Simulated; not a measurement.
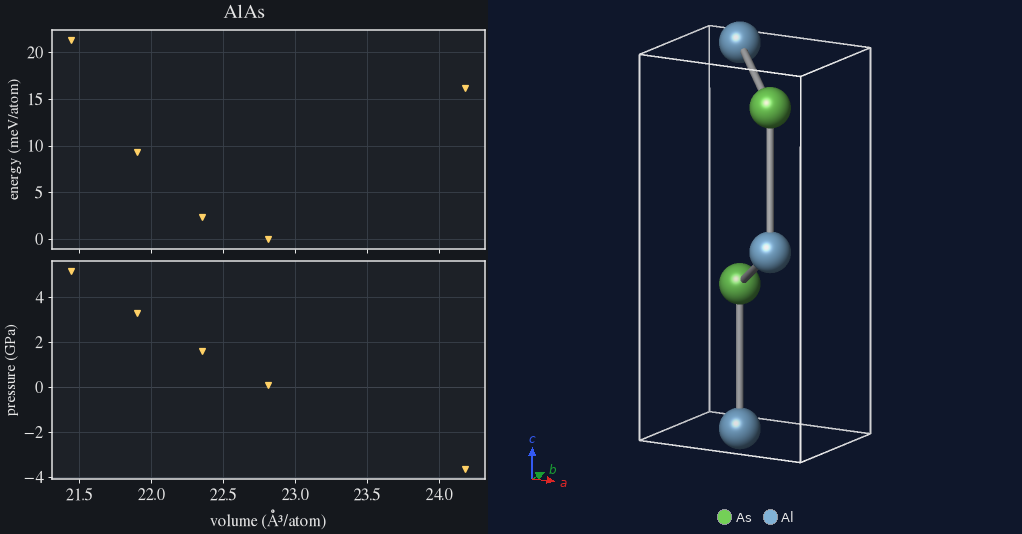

The figure shows the energy and pressure against volume for AlAs, space group P6_3mc (No. 186). The conventional cell is drawn beside the plot.

Cell as given: a = 4.002 Å, b = 4.002 Å, c = 6.578 Å, α = 90.00°, β = 90.00°, γ = 120.00°; 4 atoms.

Method: plane-wave DFT, no spin polarisation; energies at scaled volumes of the given cell, shape and fractions fixed, counted from the fit's minimum, third-order Birch-Murnaghan fit. Level: PBEsol.

```json
{"setting": "k mesh", "value": "8×8×4"}
{"setting": "occupations", "value": "Fermi–Dirac"}
{"setting": "smearing width", "value": "0.05 eV"}
{"setting": "potentials", "value": "built-in PAW"}
{"setting": "wave cutoff", "value": "420 eV"}
{"setting": "density cutoff", "value": "1680 eV"}
```

The points at volume 23.27 Å³/atom and 23.73 Å³/atom are left out of the plot. What values does the calculation give there?

```csv
volume (Å³/atom),energy (meV/atom),pressure (GPa)
23.27,1.80,-1.31
23.73,7.32,-2.55
```

Keep in mind: the atomic fractions, and in a volume scan the shape, are frozen while scaling, which makes layered, chain and framework solids too stiff.

A run of the PBEsol equation of state behind this (4 atoms in its input) took 21 s of wall time on one thread of Intel Xeon at 2.3 GHz. The host was shared, and the program was a development build.
